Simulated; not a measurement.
Input

```
crystal:
  lattice:
    - [-5.7279123196, 5.7279123196, -5.7279123196]
    - [-5.7279123196, -5.7279123196, 5.7279123196]
    - [5.7279123196, 5.7279123196, 5.7279123196]
  atoms:
    - { symbol: Al, position: [0.7507400955, 0.7507400955, 0.5022980406] }
    - { symbol: Al, position: [0.5015579451, 0.0, 0.4992599045] }
    - { symbol: Al, position: [0.4984420549, 0.7477019594, 0.7484420549] }
    - { symbol: Al, position: [0.242600773, 0.242600773, 0.492600773] }
    - { symbol: Al, position: [0.2492599045, 0.0, 0.7515579451] }
    - { symbol: Al, position: [0.2522980406, 0.7507400955, 0.0007400955] }
    - { symbol: Al, position: [0.0, 0.5015579451, 0.4992599045] }
    - { symbol: Al, position: [0.0, 0.2492599045, 0.7515579451] }
    - { symbol: Al, position: [0.0, 0.0, 0.007399227] }
    - { symbol: Al, position: [0.0, 0.757399227, 0.25] }
    - { symbol: Al, position: [0.7477019594, 0.4984420549, 0.7484420549] }
    - { symbol: Al, position: [0.7507400955, 0.2522980406, 0.0007400955] }
    - { symbol: Al, position: [0.757399227, 0.0, 0.25] }
    - { symbol: Al, position: [0.4984420549, 0.4984420549, -0.0022980406] }
    - { symbol: Al, position: [0.5015579451, 0.2492599045, 0.25] }
    - { symbol: Al, position: [0.2492599045, 0.5015579451, 0.25] }
    - { symbol: As, position: [0.0, 0.0, 0.7537404076] }
    - { symbol: As, position: [0.75, 0.25, 0.75] }
    - { symbol: As, position: [0.7472541017, 0.0, -0.0027458983] }
    - { symbol: As, position: [0.4962595924, 0.4962595924, 0.7462595924] }
    - { symbol: As, position: [0.5, 0.25, 0.0] }
    - { symbol: As, position: [0.5037404076, 0.0, 0.25] }
    - { symbol: As, position: [0.25, 0.75, 0.75] }
    - { symbol: As, position: [0.25, 0.5, 0.0] }
    - { symbol: As, position: [0.2527458983, 0.2527458983, 0.25] }
    - { symbol: As, position: [0.2527458983, 0.0, 0.5027458983] }
    - { symbol: As, position: [0.0, 0.7472541017, -0.0027458983] }
    - { symbol: As, position: [0.0, 0.5037404076, 0.25] }
    - { symbol: As, position: [0.0, 0.2527458983, 0.5027458983] }
    - { symbol: As, position: [0.7472541017, 0.7472541017, 0.25] }
    - { symbol: As, position: [0.75, 0.5, 0.5] }
    - { symbol: As, position: [0.5, 0.75, 0.5] }
    - { symbol: H, position: [0.0, 0.0, 0.25] }
  host:
    lattice:
      - [0.0, 2.8639561598, 2.8639561598]
      - [2.8639561598, 0.0, 2.8639561598]
      - [2.8639561598, 2.8639561598, 0.0]
    atoms:
      - { symbol: Al, position: [0.0, 0.0, 0.0] }
      - { symbol: As, position: [0.75, 0.75, 0.75] }
total_charge: 1
basis:
  ecutwfc: 420
  xc_grid: 2
kpoints:
  mp_grid: { grid: [3, 3, 3], shift: [0.0, 0.0, 0.0] }
hamiltonian:
  xc: pbe
scf:
  occupations: { method: gaussian, width: 0.01 }
output:
  forces: true
  stress: false
  eigenvalues: true
  charged_corrections:
    defect_position: [0.0, 0.0, 0.25]
    epsilon: [[11.5641, 0.0, 0.0], [0.0, 11.5641, 0.0], [0.0, 0.0, 11.5641]]
  write_density: true
  write_potential: true
  elf: true
  volumetric_format: npy
relax:
  adjacent_minimum: "off"
  f_tol: 0.025
  max_steps: 45
```

Run with:

```sh
dft run input.yaml --threads 4 --pin off --max-ram 10240MiB --backend cpu --events-out ev --progress --plain --runs-dir out
```

The fields are those of the run's last geometry, not of the input's.

All numbers below come from DFT PBE, scalar-relativistic, plane waves, PAW.

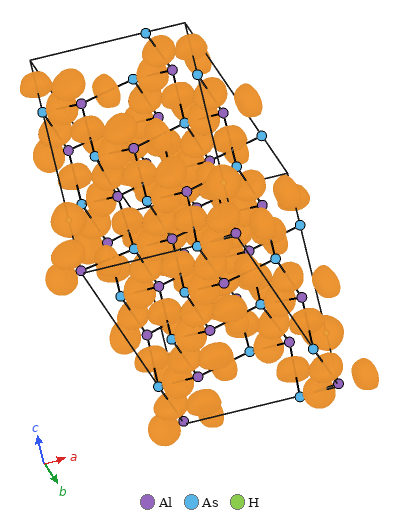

Al16As16H (cell charge +1, with a compensating background) (cell with a defect). Isosurface of the electron localisation function at 0.75 (orange), seen at an oblique angle. Only the valence region is drawn (cores and ρ < 0.01 e/Å³ removed). Sticks mark near contacts.

Identify the bonds, lone pairs and shells in this picture.

Answer. The ELF exceeds this value in 64 regions between bonded Al–As atoms and one region around a hydrogen nucleus, counted in one cell of 33 atoms. Regions shared between cells count once.

Values along some short contacts:
Al–H (2.36 Å): the ELF climbs to about 1 towards the hydrogen. Al–As (2.47 Å): the ELF peaks at about 0.90 between the atoms.

A run of the PBE relaxation behind this (33 atoms in its input) took 77 s of wall time on 4 threads of Arm Neoverse V2, with a peak memory of 2.4 GiB. The machine was shared, so the time is rough. The program was a development build.
